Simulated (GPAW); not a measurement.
# CdS (Fm-3m) in GPAW: a series of runs

One crystal, CdS, is run at these levels: RPBE, PBEsol; tasks: single point.

Program: GPAW 26.7.0. These are calculated values, not measurements. Logs are shortened: lines on timing, memory, paths and dates and some standing lists are left out, and cuts for length are marked. The log counts tension as positive stress, the text compression.

### Step 1. Starting point

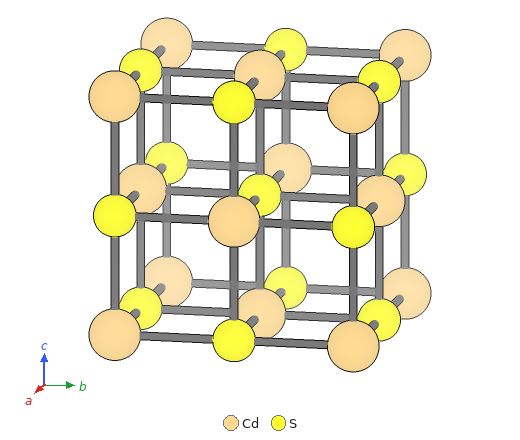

The structure, seen slightly off an axis (cadmium orange, sulfur yellow).

Measurements of this composition are mostly on another form, of space group No. 186.

### Step 2. Single point, RPBE

run.py

```python
from ase import Atoms
from ase.dft.bandgap import bandgap
from ase.io import write
from ase.units import GPa
from gpaw import GPAW, PW

atoms = Atoms(['Cd', 'S'],
              cell=[[0.0, 2.753244, 2.753244],
                    [2.753244, 0.0, 2.753244],
                    [2.753244, 2.753244, 0.0]],
              scaled_positions=[[0.0, 0.0, 0.0],
                                [0.5, 0.5, 0.5]],
              pbc=True)

calc = GPAW(mode=PW(600),
            xc='RPBE',
            kpts={'size': (8, 8, 8), 'gamma': True},
            occupations={'name': 'methfessel-paxton', 'order': 0, 'width': 0.1},
            nbands=18,
            convergence={'density': 1e-05, 'energy': 1e-05},
            maxiter=150,
            txt='gpaw.txt')
atoms.calc = calc
energy = atoms.get_potential_energy()
forces = atoms.get_forces()
stress = atoms.get_stress()
calc.write('gs.gpw')
write('result.traj', atoms)
print(f'Energy: {energy:.6f} eV')
print('Forces (eV/A):')
print(forces.round(4))
print('Stress (GPa):', (stress / GPa).round(3))
print('Fermi level:', round(calc.get_fermi_level(), 4), 'eV')
print(f'Gap: {bandgap(calc)[0]:.4f} eV, direct: {bandgap(calc, direct=True)[0]:.4f} eV')
```

Potentials or basis: the program's PAW data sets (release 1.2.1) made for this functional, pw.

Run with:

```sh
$ OMP_NUM_THREADS=1 python run.py
```

gpaw.txt:

```text
__  _  _
 | _ |_)|_||  |
 |__||  | ||/\| - 26.7.0

Input parameters:
  mode=PW(ecut=600.0),
  convergence={'density': 1e-05, 'energy': 1e-05},
  kpts=MonkhorstPack(size=(8, 8, 8), gamma=True),
  maxiter=150,
  nbands=18,
  occupations=Occupations(name='methfessel-paxton', order=0, width=0.1),
  xc=XC(name='RPBE')

Diagonalizing LCAO Hamiltonian
Converting LCAO to pw mode

                S

       Cd

Atoms  # Å, Bohr magnetons
|   | symbol |        x |        y |        z |    initial magnetic moments |
|---|--------|----------|----------|----------|-----------------------------|
| 0 |     Cd | 0.000000 | 0.000000 | 0.000000 | ( 0.0000,  0.0000,  0.0000) |
| 1 |      S | 2.753244 | 2.753244 | 2.753244 | ( 0.0000,  0.0000,  0.0000) |

Unit cell  # Å
| periodic |        x |        y |        z |  lengths |    angles |
|----------|----------|----------|----------|----------|-----------|
|      yes | 0.000000 | 2.753244 | 2.753244 | 3.893675 | 60.000000 |
|      yes | 2.753244 | 0.000000 | 2.753244 | 3.893675 | 60.000000 |
|      yes | 2.753244 | 2.753244 | 0.000000 | 3.893675 | 60.000000 |

Number of symmetries: 48
Symmetry operations  # r_c * U_cc + t_c -> r_c
|    | kind |            matrix            |
|----|------|------------------------------|
|  0 |  σ   |  1, 0, 0,  1, 0,-1,  1,-1, 0 |
|  1 |  C2  |  1, 0, 0,  1,-1, 0,  1, 0,-1 |
|  2 |  E   |  1, 0, 0,  0, 1, 0,  0, 0, 1 |
|  3 |  σ   |  1, 0, 0,  0, 0, 1,  0, 1, 0 |
|  4 |  C4  |  1, 0,-1,  1, 0, 0,  1,-1, 0 |
|  5 |  S6  |  1, 0,-1,  1,-1, 0,  1, 0, 0 |
|  6 |  σ   |  1, 0,-1,  0, 1,-1,  0, 0,-1 |
|  7 |  C3  |  1, 0,-1,  0, 0,-1,  0, 1,-1 |
|  8 |  S6  |  1,-1, 0,  1, 0, 0,  1, 0,-1 |
|  9 |  C4  |  1,-1, 0,  1, 0,-1,  1, 0, 0 |
| 10 |  C3  |  1,-1, 0,  0,-1, 1,  0,-1, 0 |
| 11 |  σ   |  1,-1, 0,  0,-1, 0,  0,-1, 1 |
| 12 |  σ   |  0, 1, 0,  1, 0, 0,  0, 0, 1 |
| 13 |  C4  |  0, 1, 0,  0, 1,-1, -1, 1, 0 |
| 14 |  C3  |  0, 1, 0,  0, 0, 1,  1, 0, 0 |
| 15 |  S6  |  0, 1, 0, -1, 1, 0,  0, 1,-1 |
| 16 |  C2  |  0, 1,-1,  1, 0,-1,  0, 0,-1 |
| 17 |  σ   |  0, 1,-1,  0, 1, 0, -1, 1, 0 |
| 18 |  S4  |  0, 1,-1,  0, 0,-1,  1, 0,-1 |
| 19 |  C4  |  0, 1,-1, -1, 1, 0,  0, 1, 0 |
| 20 |  C3  |  0, 0, 1,  1, 0, 0,  0, 1, 0 |
| 21 |  σ   |  0, 0, 1,  0, 1, 0,  1, 0, 0 |
| 22 |  S6  |  0, 0, 1,  0,-1, 1, -1, 0, 1 |
| 23 |  C4  |  0, 0, 1, -1, 0, 1,  0,-1, 1 |
| 24 |  S4  |  0, 0,-1,  1, 0,-1,  0, 1,-1 |
| 25 |  C3  |  0, 0,-1,  0, 1,-1,  1, 0,-1 |
| 26 |  C2  |  0, 0,-1,  0,-1, 0, -1, 0, 0 |
| 27 |  S6  |  0, 0,-1, -1, 0, 0,  0,-1, 0 |
| 28 |  S4  |  0,-1, 1,  1,-1, 0,  0,-1, 0 |
| 29 |  C4  |  0,-1, 1,  0, 0, 1, -1, 0, 1 |
| 30 |  C2  |  0,-1, 1,  0,-1, 0,  1,-1, 0 |
| 31 |  σ   |  0,-1, 1, -1, 0, 1,  0, 0, 1 |
| 32 |  C3  |  0,-1, 0,  1,-1, 0,  0,-1, 1 |
| 33 |  S6  |  0,-1, 0,  0, 0,-1, -1, 0, 0 |
| 34 |  S4  |  0,-1, 0,  0,-1, 1,  1,-1, 0 |
| 35 |  C2  |  0,-1, 0, -1, 0, 0,  0, 0,-1 |
| 36 |  C2  | -1, 1, 0,  0, 1, 0,  0, 1,-1 |
| 37 |  S6  | -1, 1, 0,  0, 1,-1,  0, 1, 0 |
| 38 |  S4  | -1, 1, 0, -1, 0, 1, -1, 0, 0 |
| 39 |  C3  | -1, 1, 0, -1, 0, 0, -1, 0, 1 |
| 40 |  S6  | -1, 0, 1,  0, 0, 1,  0,-1, 1 |
| 41 |  C2  | -1, 0, 1,  0,-1, 1,  0, 0, 1 |
| 42 |  C3  | -1, 0, 1, -1, 1, 0, -1, 0, 0 |
| 43 |  S4  | -1, 0, 1, -1, 0, 0, -1, 1, 0 |
| 44 |  C2  | -1, 0, 0,  0, 0,-1,  0,-1, 0 |
| 45 |  i   | -1, 0, 0,  0,-1, 0,  0, 0,-1 |
| 46 |  σ   | -1, 0, 0, -1, 1, 0, -1, 0, 1 |
| 47 |  C2  | -1, 0, 0, -1, 0, 1, -1, 1, 0 |

BZ-sampling:
  Number of BZ points: 512
  Number of IBZ points: 29

  Monkhorst-Pack size: [8, 8, 8]
  Monkhorst-Pack shift: [0.0625, 0.0625, 0.0625]

K-points  # in reciprocal-cell coordinates
|     |                                coordinates |     weight |
|-----|--------------------------------------------|------------|
|   0 | (  0.00000000,   0.00000000,   0.00000000) | 0.00195312 |
|   1 | (  0.12500000,   0.12500000,   0.00000000) | 0.01171875 |
|   2 | (  0.12500000,   0.12500000,   0.12500000) | 0.01562500 |
|   3 | (  0.25000000,   0.12500000,   0.12500000) | 0.02343750 |
|   4 | (  0.25000000,   0.25000000,   0.00000000) | 0.01171875 |
|   5 | (  0.25000000,   0.25000000,   0.12500000) | 0.04687500 |
|   6 | (  0.25000000,   0.25000000,   0.25000000) | 0.01562500 |
|   7 | (  0.37500000,   0.25000000,  -0.37500000) | 0.04687500 |
|   8 | (  0.37500000,   0.25000000,   0.12500000) | 0.04687500 |
|   9 | (  0.37500000,   0.25000000,   0.25000000) | 0.04687500 |
| ... |                                            |            |
|  28 | (  0.50000000,   0.50000000,   0.50000000) | 0.00781250 |

Plane wave coefficients: 1411
Cutoff: 600.0 eV

Spin-components: 1 (collinear spins)
Bands:           18
Projectors:      11
Spin-degeneracy: 2
Datatype:        complex128

Parallelization:
  kpt:    1
  domain: 1
  band:   1

Density:
  Valence electrons: 18.0
  Components: 1
  Grid points: [24 24 24]
  Charge: 0.0  # |e|

Potential:
  Grid points: [24 24 24]

species:
  Cd:
    name:    Cadmium
    Z:       48.0
    valence: 12
    core:    36
    charge:  0.0  # [|e|]
    compensation charges:
      type: gauss
      rc: 0.38  # [Å]
      lmax: 2
    cutoffs:
      filter: 2.12  # [Å]
      core: 2.62  # [Å]
    projectors
    | kind |    occ | energy [eV] | rcut [Å] |
    |------|--------|-------------|----------|
    |   5s |  2.000 |      -5.542 |    1.191 |
    |   5p |  0.000 |      -1.167 |    1.228 |
    |   4d | 10.000 |     -11.705 |    1.164 |
    |    s |        |      21.670 |    1.191 |
    |    p |        |      26.044 |    1.228 |
    |    d |        |      15.507 |    1.164 |

    Using partial waves for Cd as LCAO basis

  S:
    name:    Sulfur
    Z:       16.0
    valence: 6
    core:    10
    charge:  0.0  # [|e|]
    compensation charges:
      type: gauss
      rc: 0.24  # [Å]
      lmax: 2
    cutoffs:
      filter: 1.77  # [Å]
      core: 1.66  # [Å]
    projectors
    | kind |    occ | energy [eV] | rcut [Å] |
    |------|--------|-------------|----------|
    |   3s |  2.000 |     -17.247 |    0.974 |
    |   3p |  4.000 |      -6.991 |    0.979 |
    |    s |        |       9.964 |    0.974 |
    |    p |        |      20.220 |    0.979 |
    |    d |        |       0.000 |    0.900 |

    Using partial waves for S as LCAO basis

Reference energy: -163043.144156  # eV

eigensolver:
  PPCG
  Converge bands: occupied
  niter=2

density mixing:
  MSR1-Mixer
  Pratt-step length: 0.05
  Maximum mixing coefficient: 0.75
  Old densities: 10
  SVD Regularization: 0.005
  Good broyden scale: 1.0
  Trust region scale: 1.0
  Backstep threshold: 4.0
  History deletion threshold: 6.0
  Fourier metric: weight=20.0, sigma=0.015

occupation numbers:
  Methfessel-Paxton:
    width: 0.1000  # eV
    order: 0

poisson solver:
  ecut: 4800.0  # eV

xc functional:
  name: RPBE with 2 nearest neighbor stencil

convergence criteria:
- Maximum integral of absolute [dens]ity change: 1e-05 electrons / valence electron
- Maximum [total energy] change in last 3 cyles: 1e-05 eV / valence electron
- Maximum integral of absolute [eigenst]ate change: 4e-08 eV^2 / valence electron
maximum number of iterations: 150

SCF iterations
|iter     | |      energy | eigst |  dens |
|---------|-|-------------|-------|-------|
|iter:   1| |   -5.923604 | -0.52 |       |
|iter:   2| |   -5.794751 | -2.30 | -1.10 |
|iter:   3| |   -5.348691 | -1.44 | -1.14 |
|iter:   4| |   -5.348681 | -3.46 | -1.76 |
|iter:   5| |   -5.349007 | -3.99 | -2.20 |
|iter:   6| |   -5.349059 | -5.75 | -3.14 |
|iter:   7| |   -5.349070c| -6.46 | -3.55 |
|iter:   8| |   -5.349070c| -8.08c| -4.69 |
|iter:   9| |   -5.349070c| -7.98c| -5.09c|

Converged in 9 steps
Energy contributions relative to reference atoms: (reference = -163043.144156)

Energy contributions:
  Kinetic:          19.762524
  Coulomb:         -17.530570
  Zero:              0.142377
  External:          0.000000
  Xc:               -7.723370
  Entropy:          -0.000062
  Spinorbit:         0.000000
  ----------------------------
  Free energy:      -5.349101
  Extrapolated:     -5.349070

dipole moment: (-17.930650, -17.930650, -17.930650)  # |e|*Ang

Fermi level: 5.739
Eigenvalues  # (at kpt = [0.000, 0.000, 0.000])
| band index |      eig [eV] | occ [0-2] |
|------------|---------------|-----------|
|          0 |        -7.120 |     2.000 |
|          1 |        -1.995 |     2.000 |
|          2 |        -1.995 |     2.000 |
|          3 |        -1.995 |     2.000 |
|          4 |        -1.995 |     2.000 |
|          5 |        -1.995 |     2.000 |
[... 10 lines left out ...]
|         16 |        16.937 |     0.000 |
|         17 |        17.603 |     0.000 |

Gap: 0.361 eV
Transition (v -> c):
  (s=0, k=28, n=8, [0.50, 0.50, 0.50]) -> (s=0, k=24, n=9, [0.50, 0.50, 0.00])
Direct/indirect transitions are different
Direct gap: 1.684 eV
Transition at: (s=0, k=0, n=8, [0.00, 0.00, 0.00])

Forces  # eV/Ang
|       x |       y |        z |
|---------|---------|----------|
| 0.00000 | 0.00000 | -0.00000 |  # Cd   0
| 0.00000 | 0.00000 |  0.00000 |  # S    1

Stress tensor  # eV/Ang^3
|         x |         y |         z |
|-----------|-----------|-----------|
| -0.011539 |  0.000000 | -0.000000 |
|  0.000000 | -0.011539 |  0.000000 |
| -0.000000 |  0.000000 | -0.011539 |

# Writing to gs.gpw (mode='')
```

Run time: 16 s. Hardware: 1 thread of Intel Xeon Platinum 8259CL at 2.50GHz (Skylake/Cascade Lake), shared host; peak memory 0.16 GiB.

Results:

```yaml
Free_energy: -5.3491 eV
Pressure: 1.8 GPa
Band_gap_on_the_k_mesh: 0.36 eV, indirect (least direct gap 1.68 eV)
```

A k mesh can miss the band edges. RPBE gaps usually lie below the measured ones, often by a third to a half.

### Step 3. Single point, PBEsol

run.py

```python
from ase.dft.bandgap import bandgap
from ase.io import read, write
from ase.units import Bohr, GPa
from gpaw import GPAW, PW, setup_paths
from gpaw.elf import elf_from_dft_calculation

setup_paths.insert(0, '.')

atoms = read('POSCAR')

calc = GPAW(mode=PW(600),
            xc='PBEsol',
            kpts={'size': (8, 8, 8), 'gamma': True},
            occupations={'name': 'methfessel-paxton', 'order': 0, 'width': 0.1},
            nbands=18,
            convergence={'density': 1e-05, 'energy': 1e-05},
            maxiter=150,
            txt='gpaw.txt')
atoms.calc = calc
energy = atoms.get_potential_energy()
forces = atoms.get_forces()
stress = atoms.get_stress()
calc.write('gs.gpw')
write('result.traj', atoms)
print(f'Energy: {energy:.6f} eV')
print('Forces (eV/A):')
print(forces.round(4))
print('Stress (GPa):', (stress / GPa).round(3))
print('Fermi level:', round(calc.get_fermi_level(), 4), 'eV')
print(f'Gap: {bandgap(calc)[0]:.4f} eV, direct: {bandgap(calc, direct=True)[0]:.4f} eV')

# fields on the real-space grid
write('density.cube', atoms, data=calc.get_pseudo_density() * Bohr**3)
write('potential.cube', atoms, data=calc.get_electrostatic_potential())
write('elf.cube', atoms, data=elf_from_dft_calculation(calc).data)
```

POSCAR

```
CdS
1.0
    0.0000000000      2.7532440000      2.7532440000
    2.7532440000      0.0000000000      2.7532440000
    2.7532440000      2.7532440000      0.0000000000
Cd S
1 1
Direct
    0.0000000000      0.0000000000      0.0000000000
    0.5000000000      0.5000000000      0.5000000000
```

Potentials or basis: PAW data sets generated in the run's folder for this functional, pw.

Run with:

```sh
$ gpaw-setup -f PBEsol Cd S
$ OMP_NUM_THREADS=1 python run.py
```

gpaw.txt:

```text
__  _  _
 | _ |_)|_||  |
 |__||  | ||/\| - 26.7.0

Input parameters:
  mode=PW(ecut=600.0),
  convergence={'density': 1e-05, 'energy': 1e-05},
  kpts=MonkhorstPack(size=(8, 8, 8), gamma=True),
  maxiter=150,
  nbands=18,
  occupations=Occupations(name='methfessel-paxton', order=0, width=0.1),
  xc=XC(name='PBEsol')

Diagonalizing LCAO Hamiltonian
Converting LCAO to pw mode

                S

       Cd

Atoms  # Å, Bohr magnetons
|   | symbol |        x |        y |        z |    initial magnetic moments |
|---|--------|----------|----------|----------|-----------------------------|
| 0 |     Cd | 0.000000 | 0.000000 | 0.000000 | ( 0.0000,  0.0000,  0.0000) |
| 1 |      S | 2.753244 | 2.753244 | 2.753244 | ( 0.0000,  0.0000,  0.0000) |

Unit cell  # Å
| periodic |        x |        y |        z |  lengths |    angles |
|----------|----------|----------|----------|----------|-----------|
|      yes | 0.000000 | 2.753244 | 2.753244 | 3.893675 | 60.000000 |
|      yes | 2.753244 | 0.000000 | 2.753244 | 3.893675 | 60.000000 |
|      yes | 2.753244 | 2.753244 | 0.000000 | 3.893675 | 60.000000 |

Number of symmetries: 48
Symmetry operations  # r_c * U_cc + t_c -> r_c
|    | kind |            matrix            |
|----|------|------------------------------|
|  0 |  σ   |  1, 0, 0,  1, 0,-1,  1,-1, 0 |
|  1 |  C2  |  1, 0, 0,  1,-1, 0,  1, 0,-1 |
|  2 |  E   |  1, 0, 0,  0, 1, 0,  0, 0, 1 |
|  3 |  σ   |  1, 0, 0,  0, 0, 1,  0, 1, 0 |
|  4 |  C4  |  1, 0,-1,  1, 0, 0,  1,-1, 0 |
|  5 |  S6  |  1, 0,-1,  1,-1, 0,  1, 0, 0 |
|  6 |  σ   |  1, 0,-1,  0, 1,-1,  0, 0,-1 |
|  7 |  C3  |  1, 0,-1,  0, 0,-1,  0, 1,-1 |
|  8 |  S6  |  1,-1, 0,  1, 0, 0,  1, 0,-1 |
|  9 |  C4  |  1,-1, 0,  1, 0,-1,  1, 0, 0 |
[... 171 lines left out ...]
SCF iterations
|iter     | |      energy | eigst |  dens |
|---------|-|-------------|-------|-------|
|iter:   1| |   -7.332790 | -0.53 |       |
|iter:   2| |   -7.217929 | -2.35 | -1.14 |
|iter:   3| |   -6.815187 | -1.54 | -1.18 |
|iter:   4| |   -6.810878 | -3.66 | -1.77 |
|iter:   5| |   -6.810002 | -4.09 | -2.24 |
|iter:   6| |   -6.810023 | -5.90 | -3.15 |
|iter:   7| |   -6.810024c| -6.80 | -3.62 |
|iter:   8| |   -6.810025c| -7.56c| -4.57 |
|iter:   9| |   -6.810025c| -8.61c| -5.52c|

Converged in 9 steps
Energy contributions relative to reference atoms: (reference = -162942.509679)

Energy contributions:
  Kinetic:          13.453429
  Coulomb:         -12.071467
  Zero:              0.140141
  External:          0.000000
  Xc:               -8.331566
  Entropy:          -0.001124
  Spinorbit:         0.000000
  ----------------------------
  Free energy:      -6.810587
  Extrapolated:     -6.810025

dipole moment: (-18.054161, -18.054161, -18.054161)  # |e|*Ang

Fermi level: 5.448
Eigenvalues  # (at kpt = [0.000, 0.000, 0.000])
| band index |      eig [eV] | occ [0-2] |
|------------|---------------|-----------|
|          0 |        -7.367 |     2.000 |
|          1 |        -2.178 |     2.000 |
|          2 |        -2.178 |     2.000 |
|          3 |        -2.176 |     2.000 |
|          4 |        -2.176 |     2.000 |
|          5 |        -2.176 |     2.000 |
[... 10 lines left out ...]
|         16 |        16.465 |     0.000 |
|         17 |        17.319 |     0.000 |

Gap: 0.124 eV
Transition (v -> c):
  (s=0, k=28, n=8, [0.50, 0.50, 0.50]) -> (s=0, k=24, n=9, [0.50, 0.50, 0.00])
Direct/indirect transitions are different
Direct gap: 1.440 eV
Transition at: (s=0, k=0, n=8, [0.00, 0.00, 0.00])

Forces  # eV/Ang
|       x |        y |        z |
|---------|----------|----------|
| 0.00000 |  0.00000 | -0.00000 |  # Cd   0
| 0.00000 | -0.00000 | -0.00000 |  # S    1

Stress tensor  # eV/Ang^3
|         x |         y |         z |
|-----------|-----------|-----------|
|  0.028880 | -0.000000 | -0.000000 |
| -0.000000 |  0.028880 |  0.000000 |
| -0.000000 |  0.000000 |  0.028880 |

# Writing to gs.gpw (mode='')
```

Run time: 20 s. Hardware: 1 thread of Intel Xeon Platinum 8259CL at 2.50GHz (Skylake/Cascade Lake), shared host; peak memory 0.16 GiB.

Results:

| Quantity | Value |
| --- | --- |
| Free energy | -6.8106 eV |
| Pressure | -4.6 GPa |
| Band gap on the k mesh | 0.12 eV, indirect (least direct gap 1.44 eV) |

Levels at points of the mesh, in eV from the valence-band top:
| k point | band 5 | band 6 | band 7 | band 8 | band 9 | band 10 | band 11 | band 12 | band 13 | band 14 |
| --- | --- | --- | --- | --- | --- | --- | --- | --- | --- | --- |
| (0.00, 0.00, 0.00) | -7.51 | -7.51 | -0.75 | -0.75 | -0.75 | 0.69 | 9.08 | 9.08 | 9.08 | 10.96 |
| (0.50, 0.50, 0.00) | -7.24 | -6.60 | -4.20 | -2.12 | -2.12 | 0.12 | 5.92 | 9.55 | 10.95 | 10.95 |
| (0.50, 0.50, 0.50) | -7.31 | -7.31 | -4.82 | 0.00 | 0.00 | 3.32 | 5.74 | 5.74 | 6.58 | 12.00 |

The maps below are laid out on the conventional cell.

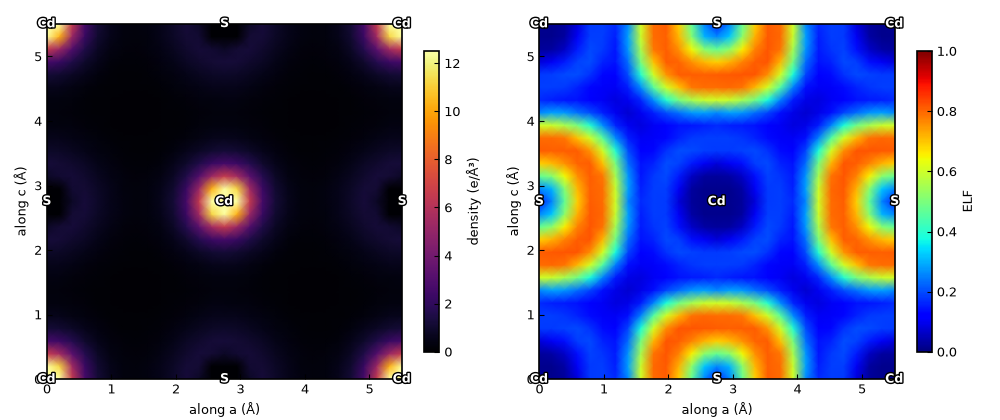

Density (left) and ELF (right) in the ac plane at y = 0.000 (fractional), which holds Cd and S. Only atoms in the plane are labelled; the density scale stops at 12.50 e/Å³. Both are smooth pseudo-fields of the valence electrons: close to the nuclei they are not physical.

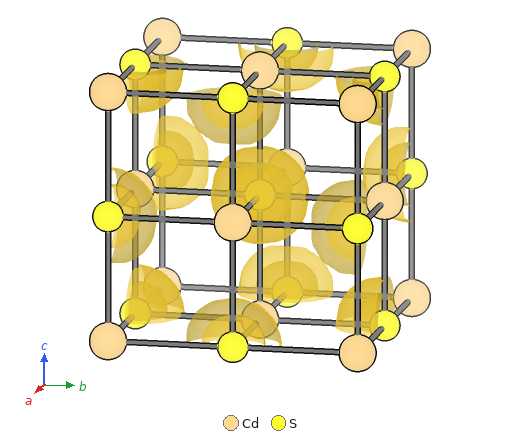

Surface of ELF = 0.77, just under the lower of the main maxima, in one cell; it is cut at the cell's faces.

ELF peaks at 0.83 in the shell around S, 0.9 Å from S.

A k mesh can miss the band edges.
